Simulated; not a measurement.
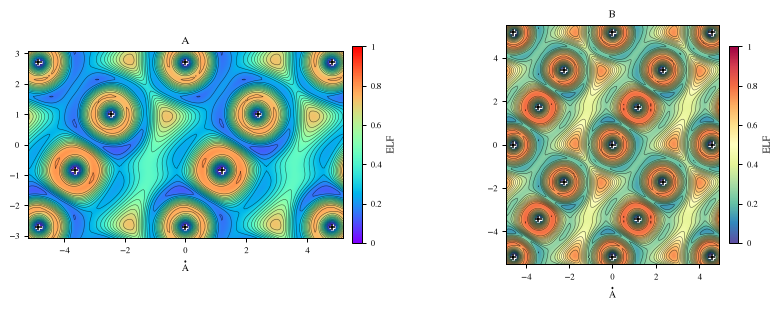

The electron localisation function of 2 systems, each on a plane through atoms (crosses mark nuclei in the plane).

These are results of an electronic-structure code, DFT PBEsol, scalar-relativistic, plane waves, PAW, not measurements.

System 1: Ta₂N, the (110) plane of the conventional cell. Space group P-1; a point of a scan over the structure, not its minimum; a structure from a database of computed crystals, not necessarily the ambient phase; changed on purpose from its base cell (engineering shear strain xy -0.0700, normal strain along z -0.0525); computed pressure about 20 GPa in this cell; computed without spin polarisation; PAW files of the earlier set (soft_1).

```yaml
crystal:
  lattice:
    - [-1.44582, -2.61198, 0.00000]
    - [3.07826, -0.10774, 0.00000]
    - [0.00000, 0.00000, 4.57068]
  atoms:
    - { symbol: Ta, position: [0.66667, 0.33333, 0.74637] }
    - { symbol: Ta, position: [0.33333, 0.66667, 0.25363] }
    - { symbol: N, position: [0.00000, 0.00000, 0.00000] }
```

System 2: Nb₂N, the (110) plane of the conventional cell. Space group P-1; a point of a scan over the structure, not its minimum; a structure from a database of computed crystals, not necessarily the ambient phase; changed on purpose from its base cell (mode 4 frozen in at -0.065 Å, equal normal strain along x, y and z +0.0083); not relaxed (largest force 0.5 eV/Å); computed pressure about −6 GPa in this cell; computed without spin polarisation; PAW files of the earlier set (soft_1).

```yaml
crystal:
  lattice:
    - [3.14005, 0.00000, 0.00000]
    - [-1.57002, 2.71936, 0.00000]
    - [0.00000, 0.00000, 4.83913]
  atoms:
    - { symbol: Nb, position: [0.64586, 0.33333, 0.25388] }
    - { symbol: Nb, position: [0.35414, 0.66667, 0.74612] }
    - { symbol: N, position: [0.00000, 0.00000, 0.50000] }
```

### Which map belongs to which system?

Panel A is system 2, Nb₂N: the plane holds Nb and N. Nb–Nb (2.93 Å): the ELF is about 0.20 at the midpoint; no localised pair shows between them. Panel B is system 1, Ta₂N: the plane holds Ta and N. Ta–N (2.08 Å): the ELF peaks at about 0.80 in the valence shell of N, 0.6 Å from its nucleus, and drops to about 0.20 between the two atoms (no shared electron pair shows on this line).

Run times: of two timed runs behind this (PBEsol single point; inputs of 3 atoms), the shorter took 16 s of wall time and the longer 19 s, on 2 threads of Intel Xeon 6975P-C (Granite Rapids). Launch command: `dft run input.yaml --threads 2 --pin off --max-ram 4096MiB --backend cpu --events-out ev --progress --plain --runs-dir out`. The hosts were shared, so the times are rough. The program was a development build.
